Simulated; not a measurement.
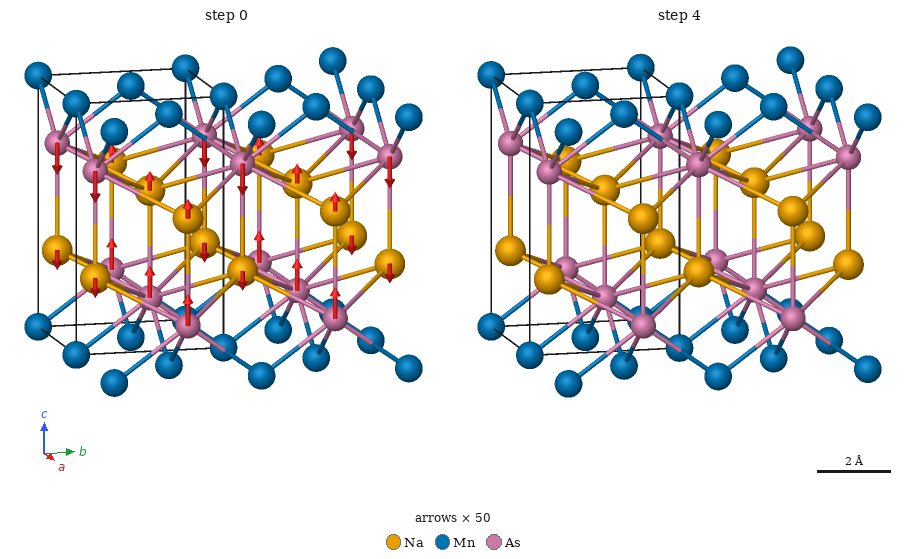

The structure of crystalline NaMnAs (set up in P4/nmm) before (left) and after (right) a relaxation, at one scale. The red arrows give the displacements (the part carried along by the change of the cell is left out), 50 times their true length.

A ball-and-stick model of the cell of the calculation, repeated 2 × 2 × 1 with one cell outlined, seen slightly off an axis.

Theory: DFT r2SCAN, scalar-relativistic, plane waves, PAW. Set-up: plane-wave cutoff 500 eV; k-point mesh 8 × 8 × 6; occupations gaussian; smearing width 0.1 eV; collinear spin; cell and atoms relaxed; force threshold 0.005 eV/Å; at most 80 steps.

What changed between the two?

The largest moves relative to the cell, 0.018 Å, are those of As atoms. Largest moves by element: As 0.018 Å, Na 0.011 Å. Mn stays in place. Cell: a = b 4.206 → 4.273 Å (+1.6 %), c 7.077 → 7.094 Å (+0.2 %). Volume +3.5 %. Near-neighbour distances that change, for instance: As–Mn 2.587 → 2.627 Å, As–Na 3.151 → 3.187 Å. The space group stays P4/nmm (No. 129). Over 3 accepted moves (4 points after the start) the energy falls by 4.9 meV per atom. The largest force component goes from 0.24 to 0.00096 eV/Å. Pressure: 1.50 GPa at the start and 0.01 GPa at the end. At 1 point the geometry stayed and the basis and grid were re-selected for the new cell (energy shift of 0.2 meV per atom at most each time). The run may lie on a higher electronic state than the lowest, so the end point isn't shown to be the ground-state structure.

The r2SCAN cell relaxation behind this (6 atoms in its input) took 13 min of wall time on one thread of Arm Neoverse V1. The command was `dft run input.yaml --threads 1 --pin off --max-ram 2560MiB --backend cpu --events-out ev --progress --plain --runs-dir out`. The host was shared, and the program was a development build.
